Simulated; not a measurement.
Field-gradient calculation, with input and output: In26SbAs27 (part 3 of 3)

Continued. System: In26SbAs27 (defect cell, 54 atoms in the cell). Method: DFT, PBE, plane waves, PAW, spin-polarised; cutoff 420 eV, 2×2×2 k-mesh, Fermi–Dirac smearing of 0.01 eV, collinear spins. The structure derives from an entry of the Crystallography Open Database. Some settings of this run were made unusual or wrong on purpose.

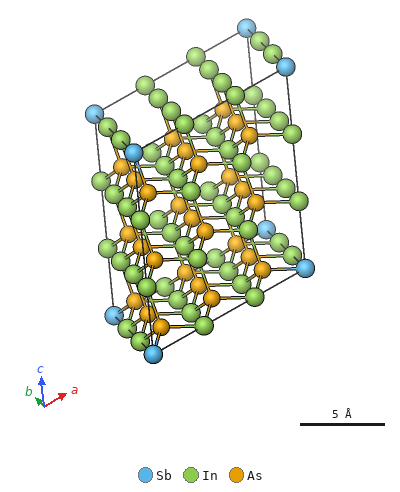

*The structure as given in the input (ball-and-stick view of the cell of the calculation, seen slightly off an axis). An atom can appear more than once, as a periodic image.*

### Output, continued
```
  k-point 0 ↑: bands = ["-27.3437", "-27.3437", "-27.3437", "-27.3434", "-27.3179", "-27.3179", "-27.3177", "-27.3177", "-27.3177", "-27.3173", ... 249 levels left out ..., "-6.2521", "-6.2521", "-6.2483", "-6.2483", "-6.2483", "-6.2447", "-6.2447", "-6.2447", "-6.2414", "-6.2414", "-6.2395", "-4.3430", "-3.6075", "-3.0979", "-3.0979", "-3.0979", "-2.9117", "-2.9117", "-2.9117", "-2.9064", "-2.6674", "-2.6674", "-2.6674", "-2.6593", "-2.5801", "-2.5801", "-2.2048", "-2.2048", "-2.2048",
      "-2.0769", "-2.0035", "-2.0035", "-1.9965", "-1.9965", "-1.9965", "-1.9789", "-1.9789", "-1.9789", "-0.2370", "2.3304", "2.3304", "2.3304", "2.3352", "2.3352", "2.3352", "2.3888", "2.3888", "2.3953", "2.3953", "2.3953", "2.8942", "3.0596", "3.0596", "3.0596", "3.1637", "3.1637", "3.1637", "3.2173", "3.2173", "3.2433", "3.2661", "3.2661", "3.2661", "3.2672", "4.1514", "4.1514", "4.1514", "4.5179", "4.5179",
      "4.6102", "4.6102", "4.6102", "4.6183", "4.6183", "4.6183", "4.6203", "5.5483", "5.5483", "5.5483", "5.9976", "5.9976", "5.9976", "6.0210", "6.0210", "6.0210", "6.0670", "6.0670", "6.0670", "6.2127", "6.2127", "6.2127", "6.2480", "6.2480", "6.2524", "6.2524", "6.2524", "6.2936", "6.2975", "6.2975", "6.2975", "6.9437", "6.9437", "6.9437", "7.1267", "7.1267", "7.1409", "7.1409", "7.1409", "7.1766",
      "7.1766", "7.1766", "7.1989", "7.1989", "7.1989", "7.1994", "7.1994", "7.4886", "7.9391", "7.9391", "7.9391", "8.2910", "8.8700", "8.8700", "8.8700", "9.1005", "9.1086", "9.1086", "9.1086", "9.5470", "9.5470", "9.5470", "9.6571", "9.7904", "9.7904", "10.0320", "10.1486", "10.1486", "10.1486", "10.2013", "10.2013", "10.3010", "10.3010", "10.3010", "10.3065", "10.3065", "10.3065", "10.5055", "10.5304", "10.5304",
      "10.5515", "10.5515", "10.5515", "11.5552", "11.5552", "11.5552", "12.2185", "12.2185", "12.2185", "12.5804", "12.5804", "12.5865", "12.6759", "12.6759", "12.6759", "12.7093", "12.7093", "12.7093", "12.7126", "12.7126", "12.7186", "12.7186", "12.7186", "12.9806", "12.9806", "12.9806", "12.9867", "12.9867", "12.9867", "13.0789", "13.0789", "13.0831", "13.0831", "13.0831", "13.8900", "13.8900", "13.8900", "14.0482", "14.0939", "14.0939",
      "14.0939", "14.0957", "14.2689", "14.2689", "14.2689", "14.6375", "14.6375", "14.6375", "14.6648", "14.6648", "14.6747"]
  k-point 1 ↑: bands = ["-27.3437", "-27.3437", "-27.3437", "-27.3434", "-27.3179", "-27.3179", "-27.3177", "-27.3177", "-27.3177", "-27.3173", ... 249 levels left out ..., "-6.2518", "-6.2518", "-6.2482", "-6.2471", "-6.2471", "-6.2455", "-6.2450", "-6.2450", "-6.2405", "-6.2405", "-6.2386", "-4.2867", "-3.6487", "-3.3696", "-3.1260", "-3.1260", "-2.9659", "-2.9480", "-2.9480", "-2.7406", "-2.6225", "-2.6126", "-2.6126", "-2.4907", "-2.4907", "-2.4461", "-2.2068", "-2.2068", "-2.1925",
      "-2.0966", "-2.0476", "-2.0476", "-2.0251", "-2.0251", "-2.0196", "-1.9960", "-1.9847", "-1.9847", "-0.2593", "2.1378", "2.2966", "2.2966", "2.3015", "2.3472", "2.3472", "2.3709", "2.3990", "2.3990", "2.4119", "2.4119", "2.4278", "2.6443", "2.6443", "2.6618", "2.7228", "2.7241", "2.7241", "3.4964", "3.6239", "3.6239", "3.7241", "3.7241", "3.7707", "4.4034", "4.4097", "4.4097", "4.8468", "4.8468", "4.8502",
      "4.8850", "5.0620", "5.0620", "5.1602", "5.1602", "5.1706", "5.2855", "5.3331", "5.4608", "5.4608", "5.5033", "5.5452", "5.5452", "5.5518", "5.6736", "5.6736", "5.7705", "5.8396", "5.8396", "5.8401", "5.8889", "5.8889", "5.8947", "5.9158", "5.9158", "5.9278", "6.2531", "6.3220", "6.3220", "6.4069", "6.4174", "6.4174", "6.4487", "6.4487", "6.5995", "6.6089", "6.6089", "6.6513", "6.8454", "6.8454",
      "6.9046", "6.9046", "6.9196", "6.9523", "6.9775", "6.9775", "7.5747", "7.5747", "7.6642", "7.6642", "8.3616", "9.0609", "9.2240", "9.4827", "9.5580", "9.5580", "9.8144", "9.9958", "9.9989", "9.9989", "10.1445", "10.1445", "10.1765", "10.2624", "10.2624", "10.3350", "10.3540", "10.3617", "10.3617", "10.3723", "10.3723", "10.4326", "10.9433", "10.9433", "11.1717", "11.1979", "11.1979", "11.2438", "11.3200", "11.3200",
      "11.3403", "11.3403", "11.3432", "11.3700", "11.4108", "11.4108", "11.4425", "11.4425", "11.4560", "11.7388", "11.7388", "12.0045", "12.0873", "12.0873", "12.1053", "12.1219", "12.1387", "12.1387", "12.2268", "12.3424", "12.3424", "12.3900", "12.4421", "12.4421", "12.4661", "12.4755", "12.4755", "12.6061", "12.6061", "12.9066", "12.9066", "13.0147", "13.1845", "13.1909", "13.1909", "13.2055", "13.3006", "13.3396", "13.3396", "13.3576",
      "13.3576", "13.4149", "13.4719", "13.5148", "13.5148", "13.5519", "13.5519", "13.6928", "13.6928", "13.7885", "13.7885"]
  k-point 2 ↑: bands = ["-27.3437", "-27.3437", "-27.3437", "-27.3434", "-27.3179", "-27.3179", "-27.3177", "-27.3177", "-27.3177", "-27.3173", ... 249 levels left out ..., "-6.2542", "-6.2505", "-6.2474", "-6.2474", "-6.2473", "-6.2457", "-6.2450", "-6.2450", "-6.2421", "-6.2398", "-6.2376", "-4.2712", "-3.5759", "-3.3759", "-3.2748", "-3.2748", "-3.2105", "-2.7326", "-2.6891", "-2.6891", "-2.6597", "-2.3831", "-2.3736", "-2.3678", "-2.3678", "-2.3485", "-2.3409", "-2.3333", "-2.3333",
      "-2.3086", "-2.3073", "-2.3073", "-2.3056", "-1.9299", "-1.8928", "-1.8928", "-1.8495", "-1.8368", "-0.2776", "2.1284", "2.2005", "2.2149", "2.2149", "2.2801", "2.2801", "2.3124", "2.3252", "2.3951", "2.4111", "2.4111", "2.4237", "2.6830", "2.8100", "2.8100", "2.8337", "2.8617", "2.8617", "2.8816", "2.8865", "4.0366", "4.0963", "4.1573", "4.1573", "4.5357", "4.5532", "4.5532", "5.0813", "5.1204", "5.1501",
      "5.1726", "5.1726", "5.2049", "5.2199", "5.2299", "5.2299", "5.2433", "5.2525", "5.2525", "5.2685", "5.3244", "5.3247", "5.5235", "5.5235", "5.6046", "5.6542", "5.6817", "5.6817", "5.7037", "5.7154", "5.7154", "5.7323", "6.0213", "6.0395", "6.0395", "6.1777", "6.2240", "6.2240", "6.2266", "6.2365", "6.2544", "6.2577", "6.2608", "6.2608", "6.3633", "6.3633", "6.5173", "6.5229", "6.5678", "6.5678",
      "6.5780", "6.5797", "7.0515", "7.0515", "7.1149", "7.1149", "7.4642", "7.4642", "7.5007", "7.5122", "8.8532", "9.1689", "9.7321", "10.0262", "10.0663", "10.0663", "10.1216", "10.1713", "10.1713", "10.1956", "10.2022", "10.2024", "10.2139", "10.2139", "10.2437", "10.2448", "10.4182", "10.4182", "10.7113", "10.7319", "10.8767", "11.0277", "11.0437", "11.1783", "11.1783", "11.2408", "11.2553", "11.3007", "11.3007", "11.3423",
      "11.3423", "11.3432", "11.3877", "11.3877", "11.4078", "11.4141", "11.4354", "11.4415", "11.4514", "11.4514", "11.4551", "11.4722", "11.8650", "11.9492", "11.9492", "12.0942", "12.1283", "12.1754", "12.1921", "12.1921", "12.2450", "12.2471", "12.2471", "12.2497", "12.4021", "12.4021", "12.5893", "12.5912", "12.7395", "12.7429", "12.8202", "12.8202", "12.8647", "12.8647", "12.9173", "12.9277", "13.0205", "13.0287", "13.0287", "13.0971",
      "13.0971", "13.1084", "13.1643", "13.1643", "13.4504", "13.4504", "13.4892", "13.5624", "13.5908", "13.5946", "13.5946"]
  k-point 2 ↓: bands = ["-27.3346", "-27.3346", "-27.3346", "-27.3344", "-27.3101", "-27.3101", "-27.3099", "-27.3099", "-27.3099", "-27.3096", ... 249 levels left out ..., "-6.2540", "-6.2504", "-6.2474", "-6.2474", "-6.2472", "-6.2456", "-6.2448", "-6.2448", "-6.2420", "-6.2397", "-6.2375", "-4.2378", "-3.5677", "-3.3737", "-3.2626", "-3.2626", "-3.2054", "-2.7284", "-2.6653", "-2.6653", "-2.6339", "-2.3785", "-2.3730", "-2.3660", "-2.3660", "-2.3468", "-2.3367", "-2.3315", "-2.3315",
      "-2.3056", "-2.3056", "-2.3054", "-2.3046", "-1.9264", "-1.8892", "-1.8892", "-1.8461", "-1.8345", "-0.2440", "2.1318", "2.2056", "2.2195", "2.2195", "2.2904", "2.2904", "2.3196", "2.3263", "2.3980", "2.4136", "2.4136", "2.4254", "2.6865", "2.8155", "2.8155", "2.8389", "2.8657", "2.8657", "2.8845", "2.8889", "4.0572", "4.1019", "4.1703", "4.1703", "4.5549", "4.5781", "4.5781", "5.0905", "5.1262", "5.1585",
      "5.1783", "5.1783", "5.2102", "5.2248", "5.2331", "5.2331", "5.2467", "5.2556", "5.2556", "5.2694", "5.3290", "5.3349", "5.5285", "5.5285", "5.6088", "5.6594", "5.6866", "5.6866", "5.7082", "5.7193", "5.7193", "5.7349", "6.0298", "6.0458", "6.0458", "6.1845", "6.2285", "6.2285", "6.2300", "6.2392", "6.2555", "6.2596", "6.2626", "6.2626", "6.3730", "6.3730", "6.5235", "6.5285", "6.5708", "6.5708",
      "6.5805", "6.5818", "7.0577", "7.0577", "7.1191", "7.1191", "7.4673", "7.4673", "7.5042", "7.5163", "8.9171", "9.1933", "9.7409", "10.0323", "10.0790", "10.0790", "10.1324", "10.1779", "10.1779", "10.1983", "10.2048", "10.2053", "10.2158", "10.2158", "10.2458", "10.2459", "10.4485", "10.4485", "10.7185", "10.7479", "10.8852", "11.0331", "11.0509", "11.1830", "11.1830", "11.2501", "11.2644", "11.3082", "11.3082", "11.3448",
      "11.3482", "11.3482", "11.3940", "11.3940", "11.4093", "11.4172", "11.4406", "11.4464", "11.4536", "11.4536", "11.4594", "11.4755", "11.8805", "11.9607", "11.9607", "12.1043", "12.1351", "12.1815", "12.1981", "12.1981", "12.2475", "12.2505", "12.2505", "12.2527", "12.4077", "12.4077", "12.5929", "12.5971", "12.7520", "12.7534", "12.8249", "12.8249", "12.8705", "12.8705", "12.9200", "12.9298", "13.0280", "13.0329", "13.0329", "13.1039",
      "13.1039", "13.1148", "13.1674", "13.1674", "13.4546", "13.4546", "13.4951", "13.5687", "13.5957", "13.5979", "13.5979"]
--- Löwdin populations: 54 sites ---
  site symbol       q [e]    m [muB]
     0     Sb     14.4152     0.0582
     1     In     12.7220     0.0061
     2     In     12.7220     0.0061
     3     In     12.7220     0.0061
     4     In     12.7094     0.0012
     5     In     12.7220     0.0061
     6     In     12.7220     0.0061
     7     In     12.7220     0.0061
     8     In     12.7024     0.0011
     9     In     12.7220     0.0061
    10     In     12.7094     0.0012
    11     In     12.7220     0.0061
    12     In     12.7094     0.0012
    13     In     12.7094     0.0012
    14     In     12.7061     0.0003
    15     In     12.7220     0.0061
    16     In     12.7061     0.0003
    17     In     12.7061     0.0003
    18     In     12.7220     0.0061
    19     In     12.7220     0.0061
    20     In     12.7024     0.0011
    21     In     12.7220     0.0061
    22     In     12.7061     0.0003
    23     In     12.7061     0.0003
    24     In     12.7024     0.0011
    25     In     12.7061     0.0003
    26     In     12.7024     0.0011
    27     As     15.2496     0.0507
    28     As     15.2535     0.0075
    29     As     15.2496     0.0507
    30     As     15.2535     0.0075
    31     As     15.2535     0.0075
    32     As     15.2624     0.0005
    33     As     15.2496     0.0507
    34     As     15.2624     0.0005
    35     As     15.2624     0.0005
    36     As     15.2535     0.0075
    37     As     15.2535     0.0075
    38     As     15.2624     0.0005
    39     As     15.2535     0.0075
    40     As     15.2623     0.0000
    41     As     15.2623     0.0000
    42     As     15.2624     0.0005
    43     As     15.2623     0.0000
    44     As     15.2624     0.0005
    45     As     15.2496     0.0507
    46     As     15.2624     0.0005
    47     As     15.2624     0.0005
    48     As     15.2624     0.0005
    49     As     15.2623     0.0000
    50     As     15.2624     0.0005
    51     As     15.2624     0.0005
    52     As     15.2624     0.0005
    53     As     15.2628     0.0006
  spilling = 0.001394 (of n_electrons = 758.000000)
```

### What the run reported

| quantity | value |
| --- | --- |
| outcome | converged |
| electrons treated | 758 |
| free energy | −283153.5811 eV |
| Fermi energy | 8.867 eV |
| net moment of the cell | 0.41 μB |
| integrated absolute moment | 0.42 μB |
| pressure | 4.89 GPa |
| field gradient V_zz (10²¹ V/m²) | Sb 0.0000, In 2.40, In 2.40, In 2.40, In −0.36, In 2.40, In 2.40, In 2.40 (the first 8 of 54 sites) |
| largest force (length of the vector) | 0.561 eV/Å |
| wall time | 5 min (CPU time 19 min) |
| peak memory | 5.6 GiB |

### Remarks

A setting was made wrong on purpose: a spin that needn't suit the system (`magnetization`). It hardly changed the energy here: the run converged to that of the sound run within 1 meV per atom. Notes on the run: the field gradients leave out spin–orbit coupling.

Hardware used for the timed run behind this: 4 threads of Arm Neoverse V1. The host was shared with other jobs. The program was a development build.
